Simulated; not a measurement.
**Energy of GaAs along a strain of the cell**

System: GaAs (2 atoms in the cell).
Method: DFT PBE, scalar-relativistic, plane waves, PAW, no spin polarisation.

The 6 runs differ only in the geometry, by a strain of the cell at fixed fractional positions. Against run 4, the strain is εyy = η. The structure derives from a Materials Project entry.

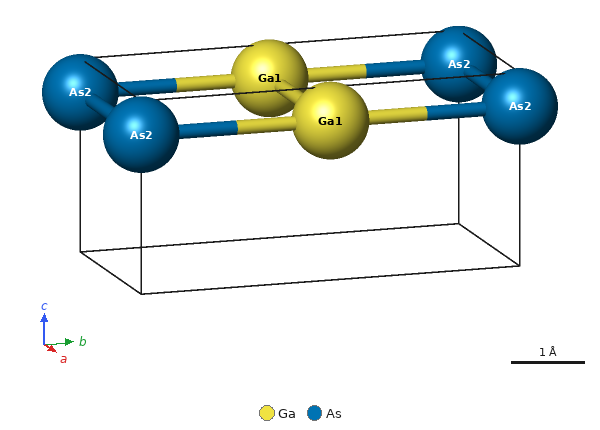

Figure 1. The structure of run 4 (ball-and-stick view of the cell of the calculation, seen slightly off an axis; atoms are numbered from 1 in the order of the input).

## Input of run 4
```yaml
crystal:
  lattice:
    - [2.6990449059, 0.0, 0.0]
    - [0.0, 5.5038433096, 0.0]
    - [0.0, 0.0, 2.7443774879]
  atoms:
    - { symbol: Ga, position: [0.0, 0.5, 0.8247705927] }
    - { symbol: As, position: [0.0, 0.0, 0.8252294073] }
basis:
  ecutwfc: 420
kpoints:
  mp_grid: { grid: [22, 12, 22] }
hamiltonian:
  xc: pbe
scf:
  occupations: { method: gaussian, width: 0.15 }
output:
  forces: true
  stress: true
  eigenvalues: true
```

Command:
```bash
dft run input.yaml --threads 1 --pin off --max-ram 2560MiB --backend cpu --events-out ev --progress --plain --runs-dir out
```

Lattice vectors (Å) and fractional positions of run 4:
```
   2.699045    0.000000    0.000000
   0.000000    5.503843    0.000000
   0.000000    0.000000    2.744377
Ga  0.000000  0.500000  0.824771
As  0.000000  0.000000  0.825229
```

Run 3 differs from it as follows:
```diff
-    - [0.0, 5.5038433096, 0.0]
+    - [0.0, 5.3948563134, 0.0]
```

## Results, with one run withheld

| run | strain parameter η (%) | free energy per atom, from the lowest run given (meV) | pressure (GPa) |
| --- | --- | --- | --- |
| 1 | −3.9604 | 8.50 | 2.04 |
| 2 | −2.9703 | 3.11 | 1.28 |
| 3 | −1.9802 | ? | ? |
| 4 | 0.0000 | 0.00 | −0.58 |
| 5 | 0.9901 | 2.52 | −1.07 |
| 6 | 2.9703 | 11.73 | −1.93 |

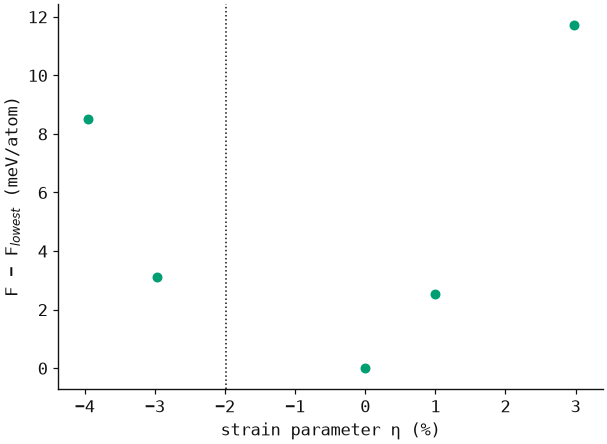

Figure 2. Free energy per atom of the runs given; the dotted line marks run 3.

What should run 3 give?

A cubic polynomial in the coordinate, fitted to the 5 runs given, misses them by at most 0.02 meV per atom. With x = η + 0.5941, it reads F = −0.77066 + 0.7394 x + 0.91054 x² − 0.037667 x³ (meV per atom). At run 3 it gives 0.05 meV per atom, and the run itself gives 0.07. The fit has its minimum at η = −0.9904 %.

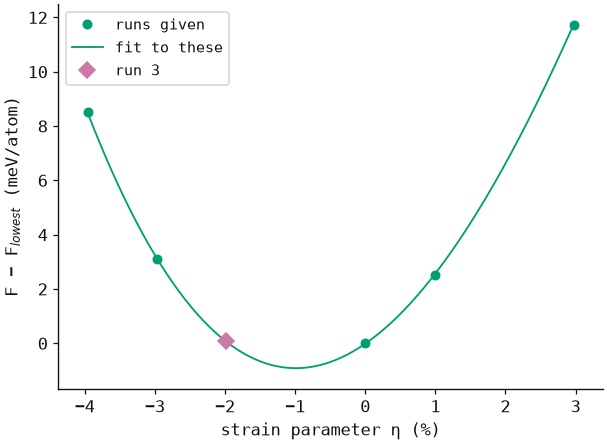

Figure 3. The fit and the withheld run.

## Output, shortened to warnings, some set-up lines, iterations and results (run 3)
```
Basis set: ecut = 420 eV, 791 PW (Γ), exchange–correlation on 40×80×40 points (8 copies of the dense FFT grid, shifted against one another)
Symmetry: 4 space group operations
k-points: 1008 of 5808 (time reversal used)
Initial density: superposition of atomic densities (neutral atoms: chi_scale 0, normalization atom), corrected by the library's trained network
[...]
SCF iter   1: F=—  HF=-8639.025254 eV  |F-HF|=—  |Δ(HF+E_count)|=         —  Δρ=2.10e-3  dr2=6.77e-3  ethr=1.77e-3  ⟨swp⟩=5.0  Hψ=78368  notcnv=0
SCF iter   2: F=—  HF=-8639.024048 eV  |F-HF|=—  |Δ(HF+E_count)|=   1.21e-3  Δρ=1.35e-3  dr2=2.87e-3  ethr=2.42e-5  ⟨swp⟩=1.2  Hψ=26463  notcnv=0
SCF iter   3: F=—  HF=-8639.023485 eV  |F-HF|=—  |Δ(HF+E_count)|=   5.63e-4  Δρ=3.84e-4  dr2=1.50e-4  ethr=1.02e-5  ⟨swp⟩=2.6  Hψ=31457  notcnv=0
SCF iter   4: F=—  HF=-8639.023382 eV  |F-HF|=—  |Δ(HF+E_count)|=   1.03e-4  Δρ=2.41e-4  dr2=1.95e-5  ethr=5.35e-7  ⟨swp⟩=2.0  Hψ=32029  notcnv=0
SCF iter   5: F=—  HF=-8639.023384 eV  |F-HF|=—  |Δ(HF+E_count)|=   2.20e-6  Δρ=7.25e-5  dr2=4.05e-6  ethr=6.96e-8  ⟨swp⟩=2.3  Hψ=29478  notcnv=0
SCF iter   6: F=—  HF=-8639.023384 eV  |F-HF|=—  |Δ(HF+E_count)|=   6.88e-8  Δρ=2.62e-5  dr2=2.76e-7  ethr=1.45e-8  ⟨swp⟩=2.0  Hψ=27083  notcnv=0
SCF iter   7: F=—  HF=-8639.023384 eV  |F-HF|=—  |Δ(HF+E_count)|=   5.94e-8  Δρ=3.59e-5  dr2=2.55e-7  ethr=3.57e-10  ⟨swp⟩=6.2  Hψ=87494  notcnv=0
SCF iter   8: F=-8639.023384 eV  HF=-8639.023384 eV  |F-HF|=8.32e-8  |Δ(HF+E_count)|=   1.36e-7  Δρ=1.44e-5  dr2=4.36e-8  ethr=3.57e-10  ⟨swp⟩=3.0  Hψ=74396  notcnv=0
SCF 1 converged in 8 iterations: F = -8639.023384 eV  dr2 = 4.36e-8
SCF converged after 8 iterations
Free energy (F): -8639.023384 eV
Harris-Foulkes:  -8639.023384 eV  (|F-HF|=8.32e-8)
Internal energy: -8639.014805 eV  (E = F + TS)
E sigma→0 (E₀):  -8639.019094 eV
Entropy (-TS):   -0.008579 eV (-4.289 meV/atom)
Fermi energy:    10.048651 eV
--- Per-component energies (eV) ---
  E_band       = -266.833527
  E_kinetic    = 217.229777
  E_local      = -3442.733883  (includes V_loc(G=0)·N_el)
  E_nonlocal   = -248.173962
  E_hartree    = 1758.927032
  E_xc         = -148.471218
  E_vxc        = -137.263452  (∫ρ·V_xc dr)
  E_paw        = -3820.770596  (= ΣΔE_a)
  E_vpaw       = -173.760311  (= ΣTr[D̂ρ^β])
  E_aug_tail   = -0.000107  (compensation charges beyond the density's cutoff)
  E_ewald      = -2955.021849
  E_smearing   = -0.008579  (= −TS)
  E_closure    = -0.000000  (closes the sum)
  Σ components = -8639.023384   (vs F -8639.023384, Δ=0.00e0)
--- Forces (eV/Å), atoms counted from 1 ---
  atom   1  Ga     0.00000000     0.00000000     0.00013054
  atom   2  As     0.00000000     0.00000000    -0.00013054
  max |Σ_I F_I| component: 4.80e-9 eV/Å
--- Stress (GPa, compression-positive) ---
        1.534099       0.000000       0.000000
        0.000000       1.554374       0.000000
        0.000000       0.000000      -1.305084
  P = ⅓ Tr σ = 0.5945 GPa (5.945 kbar)
```

Run times: 6 timed runs behind this (PBE single point; inputs of 2 atoms) needed 18 to 24 s of wall time each (median 21 s), on one thread of AMD EPYC 9R45 (Zen 5). The hosts were shared, and the program was a development build.
